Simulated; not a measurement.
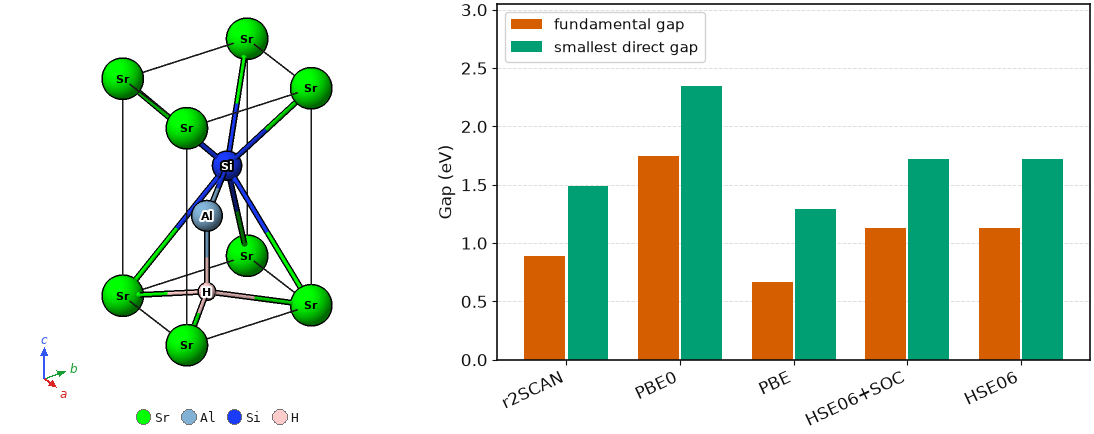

Gaps of SrAlSiH, space group P3m1 (No. 156), 4 atoms in the cell, at several levels of theory on one cell (plane waves and PAW; edges over the mesh and the special points).

### How does the gap depend on the level, and does its kind change?

In rising order: PBE 0.67 eV, r2SCAN 0.89 eV, HSE06+SOC 1.13 eV, HSE06 1.13 eV and PBE0 1.75 eV. It is indirect at every level.

Run times: 5 timed runs behind this (inputs of 4 atoms) needed 9.8 s to 7.6 min of wall time each (median 84 s), on 2 threads of Arm Neoverse V1. The hosts were shared, and the program was a development build.
